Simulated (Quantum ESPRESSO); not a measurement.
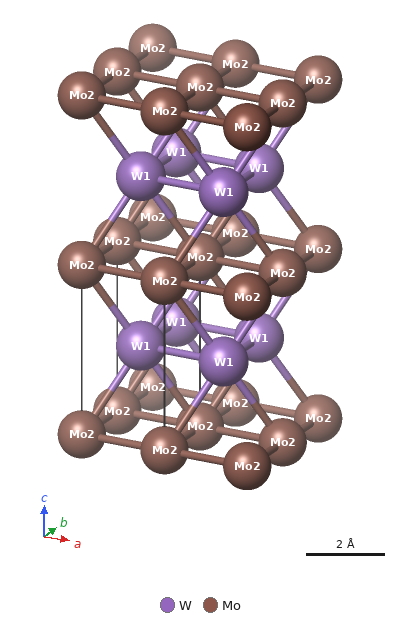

Fig. 1: The input geometry (ball-and-stick view of the cell of the calculation, repeated 2 × 2 × 2, seen slightly off an axis; atoms are numbered from 1 in the order of the input). An atom can appear more than once, as a periodic image.

# Band-structure run, with input and output: MoW

MoW (Cmmm, 2 atoms in the cell), computed with Kohn-Sham DFT of a periodic cell, PBEsol, GBRV 1.5 PBEsol, no spin polarisation (Quantum ESPRESSO 7.5).

The structure derives from a Materials Project entry.

### The program's output
```
This program is part of the open-source Quantum ESPRESSO suite
     for quantum simulation of materials; please cite
         "P. Giannozzi et al., J. Phys.:Condens. Matter 21 395502 (2009);
         "P. Giannozzi et al., J. Phys.:Condens. Matter 29 465901 (2017);
         "P. Giannozzi et al., J. Chem. Phys. 152 154105 (2020);
          URL
     in publications or presentations arising from this work. More details at

     Message from routine setup:
     using ibrav=0 with symmetry is DISCOURAGED, use correct ibrav instead

     K-points division:     npool     =       2
     Subspace diagonalization in iterative solution of the eigenvalue problem:
     a serial algorithm will be used

     G-vector sticks info
     --------------------
     sticks:   dense  smooth     PW     G-vecs:    dense   smooth      PW
     Sum         905     451    151                34249    12111    2305

     Using Slab Decomposition

     bravais-lattice index     =            0
     lattice parameter (alat)  =       8.0000  a.u.
     unit-cell volume          =     213.6705 (a.u.)^3
     number of atoms/cell      =            2
     number of atomic types    =            2
     number of electrons       =        28.00
     number of Kohn-Sham states=           21
     kinetic-energy cutoff     =      56.0000  Ry
     charge density cutoff     =     448.0000  Ry
     scf convergence threshold =      4.0E-10
     mixing beta               =       0.5000
     number of iterations used =            8  plain     mixing
     Exchange-correlation= SLA  PW   PSX  PSC
                           (   1   4  10   8   0   0   0)

     celldm(1)=   8.000000  celldm(2)=   0.000000  celldm(3)=   0.000000
     celldm(4)=   0.000000  celldm(5)=   0.000000  celldm(6)=   0.000000

     crystal axes: (cart. coord. in units of alat)
               a(1) = (   0.373051  -0.527777   0.000000 )
               a(2) = (   0.373051   0.527777   0.000000 )
               a(3) = (   0.000000   0.000000   1.059804 )

     reciprocal axes: (cart. coord. in units 2 pi/alat)
               b(1) = (  1.340298 -0.947370  0.000000 )
               b(2) = (  1.340298  0.947370 -0.000000 )
               b(3) = ( -0.000000  0.000000  0.943570 )

     PseudoPot. # 1 for W  read from file:
     w_pbesol_v1.2.uspp.F.UPF
     Pseudo is Ultrasoft + core correction, Zval = 14.0
     Generated by new atomic code, or converted to UPF format
     Using radial grid of  923 points,  8 beta functions with:
                l(1) =   0
                l(2) =   0
                l(3) =   0
                l(4) =   1
                l(5) =   1
                l(6) =   2
                l(7) =   2
                l(8) =   3
     Q(r) pseudized with  6 coefficients,  rinner =    1.350   1.350   1.350
                                                       1.350   1.350   1.350
                                                       1.350

     PseudoPot. # 2 for Mo read from file:
     mo_pbesol_v1.uspp.F.UPF
     Pseudo is Ultrasoft + core correction, Zval = 14.0
     Generated by new atomic code, or converted to UPF format
     Using radial grid of  889 points,  6 beta functions with:
                l(1) =   0
                l(2) =   0
                l(3) =   1
                l(4) =   1
                l(5) =   2
                l(6) =   2
     Q(r) pseudized with  6 coefficients,  rinner =    1.000   1.000   1.000
                                                       1.000   1.000

     atomic species   valence    mass     pseudopotential
     W                14.00   183.84000     W ( 1.00)
     Mo               14.00    95.95000     Mo( 1.00)

      8 Sym. Ops., with inversion, found

   Cartesian axes

     site n.     atom                  positions (alat units)
         1        W      tau(   1) = (   0.3730515   0.0000000   0.5299021  )
         2        Mo     tau(   2) = (   0.0000000   0.0000000   0.0000000  )

     number of k points=   124  Fermi-Dirac smearing, width (Ry)=  0.0037

     Number of k-points >= 100: set verbosity='high' to print them.

     Dense  grid:    34249 G-vectors     FFT dimensions: (  36,  36,  60)

     Smooth grid:    12111 G-vectors     FFT dimensions: (  25,  25,  45)

     Initial potential from superposition of free atoms

     starting charge      27.8987, renormalised to      28.0000

     negative rho (up, down):  6.251E-02 0.000E+00
     Starting wfcs are   26 randomized atomic wfcs

     Self-consistent Calculation

     iteration #  1     ecut=    56.00 Ry     beta= 0.50
     Davidson diagonalization with overlap
     ethr =  1.00E-02,  avg # of iterations =  2.4

     Threshold (ethr) on eigenvalues was too large:
     Diagonalizing with lowered threshold

     Davidson diagonalization with overlap
     ethr =  4.27E-04,  avg # of iterations =  1.5

     negative rho (up, down):  6.417E-02 0.000E+00

     total energy              =    -298.35950207 Ry
     estimated scf accuracy    <       0.12514039 Ry

     iteration #  2     ecut=    56.00 Ry     beta= 0.50
     Davidson diagonalization with overlap
     ethr =  4.47E-04,  avg # of iterations =  2.1

     negative rho (up, down):  6.506E-02 0.000E+00

     total energy              =    -298.34113781 Ry
     estimated scf accuracy    <       0.19792763 Ry

     iteration #  3     ecut=    56.00 Ry     beta= 0.50
     Davidson diagonalization with overlap
     ethr =  4.47E-04,  avg # of iterations =  1.9

     negative rho (up, down):  6.617E-02 0.000E+00

     total energy              =    -298.37641676 Ry
     estimated scf accuracy    <       0.09463752 Ry

     iteration #  4     ecut=    56.00 Ry     beta= 0.50
     Davidson diagonalization with overlap
     ethr =  3.38E-04,  avg # of iterations =  1.0

     negative rho (up, down):  6.716E-02 0.000E+00

     total energy              =    -298.38621166 Ry
     estimated scf accuracy    <       0.00052215 Ry

     iteration #  5     ecut=    56.00 Ry     beta= 0.50
     Davidson diagonalization with overlap
     c_bands:  1 eigenvalues not converged
     ethr =  1.86E-06,  avg # of iterations =  3.5

     negative rho (up, down):  6.710E-02 0.000E+00

     total energy              =    -298.38627546 Ry
     estimated scf accuracy    <       0.00004166 Ry

     iteration #  6     ecut=    56.00 Ry     beta= 0.50
     Davidson diagonalization with overlap
     ethr =  1.49E-07,  avg # of iterations =  2.0

     negative rho (up, down):  6.707E-02 0.000E+00

     total energy              =    -298.38628350 Ry
     estimated scf accuracy    <       0.00000045 Ry

     iteration #  7     ecut=    56.00 Ry     beta= 0.50
     Davidson diagonalization with overlap
     ethr =  1.61E-09,  avg # of iterations =  4.4

     negative rho (up, down):  6.700E-02 0.000E+00

     total energy              =    -298.38628369 Ry
     estimated scf accuracy    <       0.00000006 Ry

     iteration #  8     ecut=    56.00 Ry     beta= 0.50
     Davidson diagonalization with overlap
     ethr =  2.32E-10,  avg # of iterations =  2.0

     negative rho (up, down):  6.700E-02 0.000E+00

     total energy              =    -298.38628370 Ry
     estimated scf accuracy    <          4.1E-09 Ry

     iteration #  9     ecut=    56.00 Ry     beta= 0.50
     Davidson diagonalization with overlap
     ethr =  1.47E-11,  avg # of iterations =  3.3

     negative rho (up, down):  6.700E-02 0.000E+00

     total energy              =    -298.38628370 Ry
     estimated scf accuracy    <          5.5E-10 Ry

     iteration # 10     ecut=    56.00 Ry     beta= 0.50
     Davidson diagonalization with overlap
     ethr =  1.95E-12,  avg # of iterations =  2.1

     negative rho (up, down):  6.700E-02 0.000E+00

     End of self-consistent calculation

     Number of k-points >= 100: set verbosity='high' to print the bands.

     the Fermi energy is    21.7686 ev

!    total energy              =    -298.38628370 Ry
     estimated scf accuracy    <          1.3E-10 Ry
     smearing contrib. (-TS)   =      -0.00083809 Ry
     internal energy E=F+TS    =    -298.38544560 Ry

     The total energy is F=E-TS. E is the sum of the following terms:
     one-electron contribution =     -32.97674714 Ry
     hartree contribution      =      33.43992270 Ry
     xc contribution           =     -60.22486513 Ry
     ewald contribution        =    -238.62375603 Ry

     convergence has been achieved in  10 iterations

     negative rho (up, down):  6.700E-02 0.000E+00

     Forces acting on atoms (cartesian axes, Ry/au):

     atom    1 type  1   force =     0.00000000    0.00000000    0.00000000
     atom    2 type  2   force =     0.00000000    0.00000000    0.00000000

     Total force =     0.000000     Total SCF correction =     0.000000

     Computing stress (Cartesian axis) and pressure

     negative rho (up, down):  6.700E-02 0.000E+00
          total   stress  (Ry/bohr**3)                   (kbar)     P=      -57.51
  -0.00032491   0.00000000   0.00000000          -47.80        0.00        0.00
   0.00000000  -0.00039235   0.00000000            0.00      -57.72        0.00
   0.00000000   0.00000000  -0.00045554            0.00        0.00      -67.01

=------------------------------------------------------------------------------=
   JOB DONE.
=------------------------------------------------------------------------------=
```

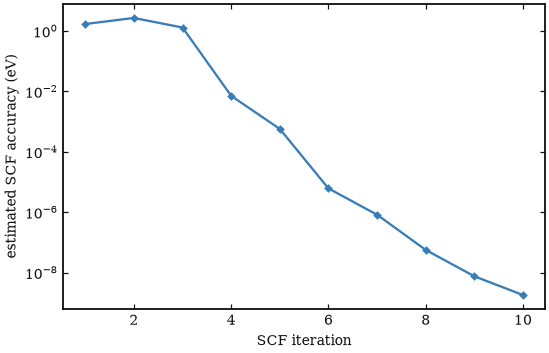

Fig. 2: Convergence of the self-consistent field: estimated SCF accuracy against the iteration. The field takes 10 iterations in all.

This output came from the following input.

### Input file
```
&CONTROL
  calculation = 'scf'
  prefix = 'pwscf'
  outdir = './tmp'
  pseudo_dir = './pseudo'
  tprnfor = .true.
  tstress = .true.
  disk_io = 'low'
/
&SYSTEM
  ibrav = 0
  celldm(1) = 8
  nat = 2
  ntyp = 2
  ecutwfc = 56
  ecutrho = 448
  nbnd = 21
  occupations = 'smearing'
  smearing = 'fd'
  degauss = 0.00367493
/
&ELECTRONS
  conv_thr = 4d-10
  electron_maxstep = 120
  mixing_beta = 0.5
/
ATOMIC_SPECIES
W    183.8400 w_pbesol_v1.2.uspp.F.UPF
Mo    95.9500 mo_pbesol_v1.uspp.F.UPF
CELL_PARAMETERS alat
  0.3730514720449  -0.5277767409398   0.0000000000000
  0.3730514720449   0.5277767409398   0.0000000000000
  0.0000000000000   0.0000000000000   1.0598042459973
ATOMIC_POSITIONS crystal
W      0.5000000000    0.5000000000    0.5000000000
Mo     0.0000000000    0.0000000000    0.0000000000
K_POINTS automatic
10 10 6 0 0 0
```

### File bands.in
```
&CONTROL
  calculation = 'bands'
  prefix = 'pwscf'
  outdir = './tmp'
  pseudo_dir = './pseudo'
  disk_io = 'low'
  verbosity = 'high'
/
&SYSTEM
  ibrav = 0
  celldm(1) = 8
  nat = 2
  ntyp = 2
  ecutwfc = 56
  ecutrho = 448
  nbnd = 21
  occupations = 'smearing'
  smearing = 'fd'
  degauss = 0.00367493
/
&ELECTRONS
  conv_thr = 1d-08
  electron_maxstep = 120
  mixing_beta = 0.5
  diago_full_acc = .true.
  startingwfc = 'random'
/
ATOMIC_SPECIES
W    183.8400 w_pbesol_v1.2.uspp.F.UPF
Mo    95.9500 mo_pbesol_v1.uspp.F.UPF
CELL_PARAMETERS alat
  0.3730514720449  -0.5277767409398   0.0000000000000
  0.3730514720449   0.5277767409398   0.0000000000000
  0.0000000000000   0.0000000000000   1.0598042459973
ATOMIC_POSITIONS crystal
W      0.5000000000    0.5000000000    0.5000000000
Mo     0.0000000000    0.0000000000    0.0000000000
K_POINTS crystal
60
 0.0000000000  0.0000000000  0.0000000000 1
 0.0535577424  0.0535577424  0.0000000000 1
 0.1071154848  0.1071154848  0.0000000000 1
 0.1606732272  0.1606732272  0.0000000000 1
 0.2142309696  0.2142309696  0.0000000000 1
 0.2677887120  0.2677887120  0.0000000000 1
 0.3213464543  0.3213464543  0.0000000000 1
 0.3749041967  0.3749041967  0.0000000000 1
 0.2811781476  0.4061781476  0.0000000000 1
 0.1874520984  0.4374520984  0.0000000000 1
 0.0937260492  0.4687260492  0.0000000000 1
 0.0000000000  0.5000000000  0.0000000000 1
 0.0000000000  0.5000000000  0.1666666667 1
 0.0000000000  0.5000000000  0.3333333333 1
 0.0000000000  0.5000000000  0.5000000000 1
 0.0937260492  0.4687260492  0.5000000000 1
 0.1874520984  0.4374520984  0.5000000000 1
 0.2811781476  0.4061781476  0.5000000000 1
 0.3749041967  0.3749041967  0.5000000000 1
 0.3213464543  0.3213464543  0.5000000000 1
 0.2677887120  0.2677887120  0.5000000000 1
 0.2142309696  0.2142309696  0.5000000000 1
 0.1606732272  0.1606732272  0.5000000000 1
 0.1071154848  0.1071154848  0.5000000000 1
 0.0535577424  0.0535577424  0.5000000000 1
 0.0000000000  0.0000000000  0.5000000000 1
 0.0000000000  0.0000000000  0.3333333333 1
 0.0000000000  0.0000000000  0.1666666667 1
 0.0000000000  0.0000000000  0.0000000000 1
-0.0625000000  0.0625000000  0.0000000000 1
-0.1250000000  0.1250000000  0.0000000000 1
-0.1875000000  0.1875000000  0.0000000000 1
-0.2500000000  0.2500000000  0.0000000000 1
-0.3125000000  0.3125000000  0.0000000000 1
-0.3750000000  0.3750000000  0.0000000000 1
-0.4375000000  0.4375000000  0.0000000000 1
-0.5000000000  0.5000000000  0.0000000000 1
-0.4374520984  0.5625479016  0.0000000000 1
-0.3749041967  0.6250958033  0.0000000000 1
-0.3749041967  0.6250958033  0.1250000000 1
-0.3749041967  0.6250958033  0.2500000000 1
-0.3749041967  0.6250958033  0.3750000000 1
-0.3749041967  0.6250958033  0.5000000000 1
-0.4374520984  0.5625479016  0.5000000000 1
-0.5000000000  0.5000000000  0.5000000000 1
-0.5000000000  0.5000000000  0.3750000000 1
-0.5000000000  0.5000000000  0.2500000000 1
-0.5000000000  0.5000000000  0.1250000000 1
-0.5000000000  0.5000000000  0.0000000000 1
 0.0000000000  0.0000000000  0.5000000000 1
-0.0500000000  0.0500000000  0.5000000000 1
-0.1000000000  0.1000000000  0.5000000000 1
-0.1500000000  0.1500000000  0.5000000000 1
-0.2000000000  0.2000000000  0.5000000000 1
-0.2500000000  0.2500000000  0.5000000000 1
-0.3000000000  0.3000000000  0.5000000000 1
-0.3500000000  0.3500000000  0.5000000000 1
-0.4000000000  0.4000000000  0.5000000000 1
-0.4500000000  0.4500000000  0.5000000000 1
-0.5000000000  0.5000000000  0.5000000000 1
```

Launched with:
```bash
OMP_NUM_THREADS=1 mpirun -n 2 pw.x -nk 2 -in pw.in > pw.out
OMP_NUM_THREADS=1 mpirun -n 2 pw.x -nk 2 -in bands.in > bands.out
```

### Key numbers

```csv
quantity,value
outcome,converged
space group (tolerance 0.01 Å),Cmmm (65)
electrons treated,28
free energy,−4059.7522 eV
Fermi energy,21.769 eV
gap on the k-point mesh,none (metallic)
pressure,−5.75 GPa
largest force (length of the vector),under 0.001 eV/Å
hardware,"2 threads of Arm Neoverse V2, 24 GiB of memory available, shared host"
wall time,48 s (CPU time 95 s)
peak memory,0.4 GiB
```

### Remarks

Notes on the run: negative rho. Spin–orbit coupling is left out, which matters for W. The cell is under a tension of 5.8 GPa at this level, so it is not at its equilibrium volume.
